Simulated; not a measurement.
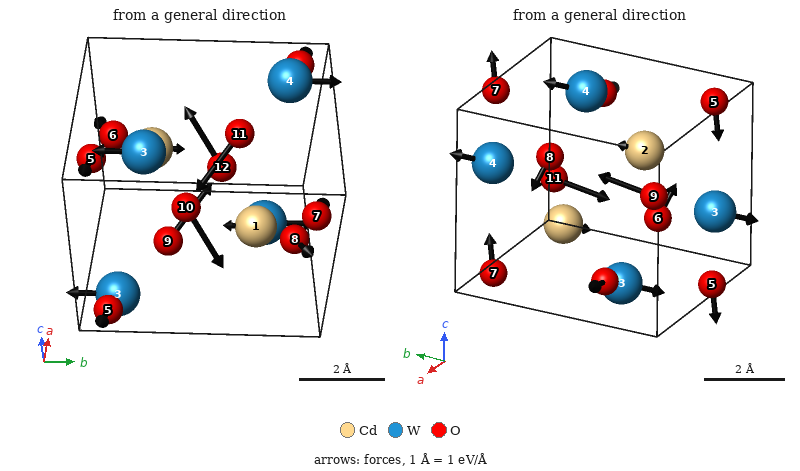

Spheres-only drawing of the structure, looking from two general directions. The frame is the simulation cell; atoms at its boundary are shown with their periodic copies. The arrows are the computed forces on the atoms.

System: CdWO$_{4}$. Theory: DFT, PAW plane waves, PBE+U. Numerical settings: wavefunction cutoff 420 eV, Brillouin-zone sampling on a 4×3×4 mesh, Fermi-Dirac smearing of 0.1 eV, U_eff = 2.76 eV on W d, U_eff = 6.40 eV on O p, collinear spins.

Is the structure at rest?

No. The atoms still feel forces of up to about 1.4 eV/Å, far above a usual threshold of 0.01 to 0.03 eV/Å.

Find the atom with the largest force.

O9, O10, O11 and O12, about 1.4 eV/Å.

Where the cell comes from: a structure as deposited in the Crystallography Open Database, scaled to 97.0 % of the listed volume. No relaxation was applied. It was the input of a calculation with the program.

The run behind this (12 atoms in its input) took 2.3 min (wall time) on 2 threads of Arm Neoverse N1, with a peak memory of 1.3 GiB. The host was shared with other jobs. The program was a development build.
